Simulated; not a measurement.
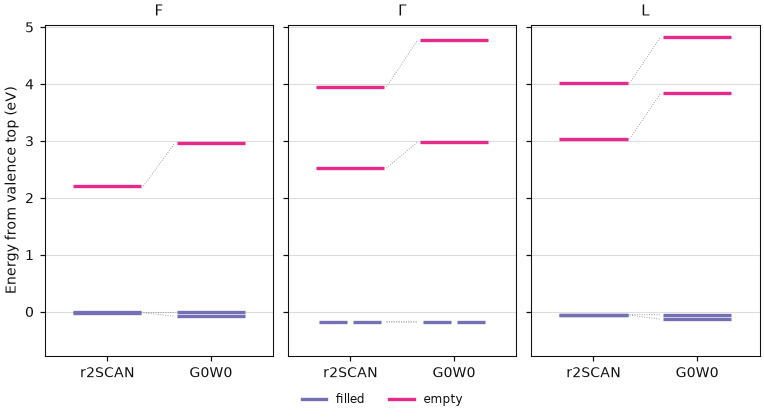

Levels at F, Γ and L in r2SCAN and in G0W0, each set counted from its own valence top. In reduced coordinates of the cell that was run, F is (0.5, 0.5, 0) and L is (0.5, 0, 0).

System: Sr2NCl, space group R-3m, 4 atoms in the primitive cell, relaxed with r2SCAN; a = 3.889 Å, c = 21.102 Å (hexagonal axes). Starting point: r2SCAN, built-in PAW set, no spin polarisation, no spin-orbit coupling, 4×4×4 k mesh, 500 eV cutoff, fixed occupations. Many-body step: G0W0 with empty bands 149, screening cutoff 80 eV and frequency treatment contour deformation.

By how much does the gap open?

Answer. Over the k points that were corrected, the smallest gap goes from 2.21 eV in r2SCAN (direct at F) to 2.96 eV in G0W0 (direct at F), a change of +0.75 eV (+34 %).

Is the correction a rigid shift of the empty levels?

Answer. Counted from the valence top, the lowest empty level moves by +0.75 eV at F, +0.46 eV at Γ and +0.81 eV at L; over the 13 points that were corrected the shifts run from +0.46 to +0.87 eV: a spread of 0.41 eV on a mean of 0.75 eV, so one scissor shift doesn't describe this level. Only two empty levels a point were corrected, so a higher one could drop under them.

What are the quasiparticle weights at the band edges?

Answer. The quasiparticle weight (renormalisation factor) lies between 0.74 and 0.82 for the top filled and first empty levels.

| k point | r2SCAN direct gap (eV) | G0W0 direct gap (eV) |
| --- | --- | --- |
| F | 2.21 | 2.96 |
| Γ | 2.70 | 3.16 |
| L | 3.08 | 3.90 |

The k mesh is coarse (spacing up to 0.47 Å⁻¹), so the values aren't converged. The PAW data sets were made with another functional. Bands, cutoffs and mesh are finite, so these values aren't at the basis limit.

The run behind this (4 atoms in its input) took 2.1 min of wall time on 2 threads of Arm Neoverse V1, with a peak memory of 0.9 GiB. The command was `dft run input.yaml --threads 2 --pin off --max-ram 3686MiB --backend cpu --events-out ev --progress --plain --runs-dir out`. The host was shared, and the program was a development build.
